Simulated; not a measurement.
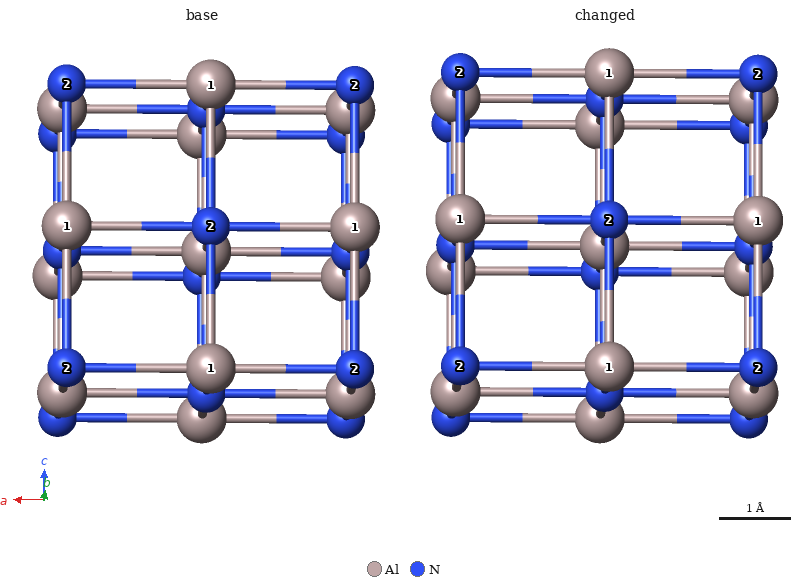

Left: a symmetric starting cell of AlN. Right: the same structure after one change, at the same scale. A ball-and-stick model of the conventional cell (4 times the calculation's cell), seen from a free direction. Lengths and directions refer to the drawn axes.

All numbers below come from DFT PBEsol, scalar-relativistic, plane waves, PAW. Set-up: plane-wave cutoff 420 eV; k-point mesh 10 × 10 × 10; occupations gaussian; smearing width 0.02 eV; no spin polarisation.

Which change leads from the left to the right?

Answer. All lengths are scaled by +3.4 % (volume +10.5 %), the atoms keeping their fractional coordinates. No relaxation follows. The starting cell wasn't computed here and needn't be at equilibrium, so the pressure needn't be due to the change alone.

What does the change do?

Answer. Among the bonded contacts that change: Al–N 2.035 → 2.103 Å. The space group stays Fm-3m (No. 225). The pressure is −24.3 GPa (not all of it need come from the change, since the unchanged cell can be under pressure at this level too). All forces vanish by symmetry.

The PBEsol single point behind this (2 atoms in its input) took 1.5 s (wall time) on one thread (processor not recorded). The command was `dft run input.yaml --threads 1 --pin off --max-ram 1331MiB --backend cpu --events-out ev --progress --plain --runs-dir out`. The program was a development build.
